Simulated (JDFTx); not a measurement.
The calculation's input:

```
lattice \
    8.1255360609    -4.0627680305     0.0000000000 \
    0.0000000000     7.0369206483     0.0000000000 \
    0.0000000000     0.0000000000    13.1321988317
coords-type Lattice
ion I      0.6666666667     0.3333333333     0.7508000000 1
ion I      0.3333333333     0.6666666667     0.2492000000 1
ion Cd     0.0000000000     0.0000000000     0.0000000000 1

ion-species pseudo/I.upf
ion-species pseudo/Cd.upf
elec-cutoff 51 408
elec-ex-corr gga-PBEsol
kpoint-folding 7 7 4
elec-smearing Fermi 0.0018374661
elec-n-bands 24
electronic-SCF nIterations 100 energyDiffThreshold 1e-09
electronic-minimize nIterations 30 energyDiffThreshold 1e-7
forces-output-coords Cartesian

dump-name run.$VAR
dump End Ecomponents EigStats BandEigs Kpoints Forces Stress ElecDensity Dtot KEdensity
```

Launched as:

```sh
jdftx -c 1 -i CdI2.in -o CdI2.out
```

Below, planes, directions and counts refer to the conventional cell (a = 4.30 Å, b = 4.30 Å, c = 6.95 Å, α = 90.00°, β = 90.00°, γ = 120.00°).

Space group P-3m1.

All numbers below come from Kohn-Sham DFT of a periodic cell, PBEsol, PseudoDojo-SR-PBEsol-0.4.1-standard (JDFTx).

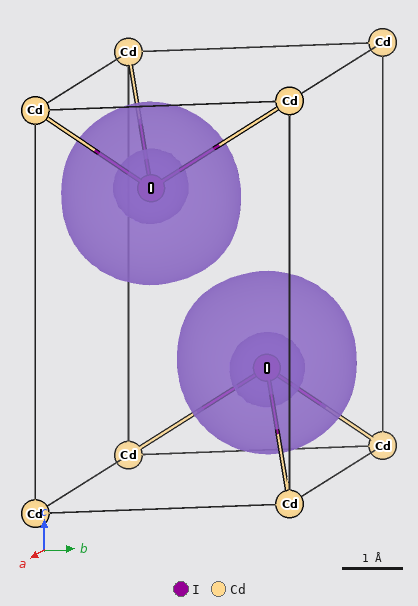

CdI₂. Isosurface of the ELF at 0.65 (purple), seen slightly off an axis. Core shells and regions of very low density are left out. Sticks mark near contacts.

Describe the localisation domains.

At this value the surface marks out two regions wrapped around I (the valence shell of each), counted in one cell of 3 atoms. Regions shared between cells count once. Along the contacts the grid gives the following. Cd–I (3.03 Å): the ELF is about 0.45 at the midpoint and 0.15 at its lowest between the atoms.

Time and hardware: a run of the PBEsol equation of state behind this (3 atoms in its input) needed 7.4 min of wall time on one thread of Arm Neoverse V1. The host was shared with other jobs.
